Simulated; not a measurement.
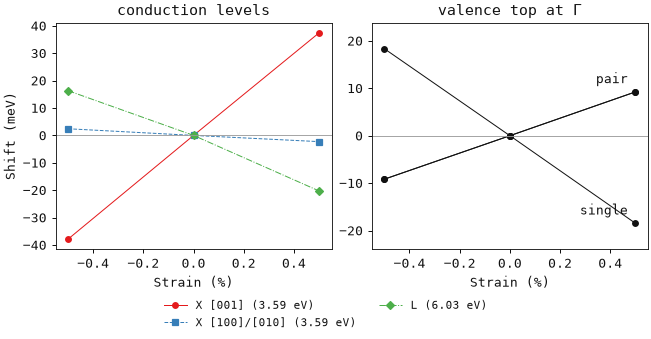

Shifts of the lowest conduction level at the points named, against the centre of the valence top at Γ (unstrained energies in the legend), and the splitting of that top about its centre. Directions are on the cubic axes. The lowest empty level at Γ is degenerate or close to the next one, and isn't followed.

System: zincblende BeS, space group F-43m (No. 216), 2 atoms in the primitive cell, in a cell relaxed beforehand; cubic a = 4.868 Å. Here the cell is stretched along z by ±0.5 %, with x and y held, and the atoms are carried along without relaxing. Computed with an electronic-structure code: r2SCAN, built-in PAW set, no spin polarisation, no spin-orbit coupling, 8×8×8 k mesh, 500 eV cutoff.

How fast does each conduction level move?

Answer. For each 1 % of strain: +75 meV at X [001], −5 meV at X [100]/[010] and −37 meV at L.

What shear deformation potential follows for the X valleys?

Answer. For the X valleys E[001] − E[100] = Ξu (εzz − εxx), and the splitting is +80 meV for 1 %, so Ξu = 8.0 eV.

How does the valence top split?

Answer. The threefold valence top splits at 55 meV for each 1 % of strain; under tension the single level lies below the pair. With E(single) − E(pair) = 3b (εzz − εxx), b = −1.84 eV.

The PAW data sets were made with another functional. LDA, GGA and most meta-GGA functionals understate gaps. Spin-orbit coupling, left out here, splits this threefold top even without strain.

Time and hardware: 3 timed runs behind this (inputs of 2 atoms) needed 3.8 to 6 s of wall time each, on one thread of Arm Neoverse V1. Launch command: `dft run input.yaml --threads 1 --pin off --max-ram 3072MiB --backend cpu --events-out ev --progress --plain --runs-dir out`. The hosts were shared with other jobs. The program was a development build.
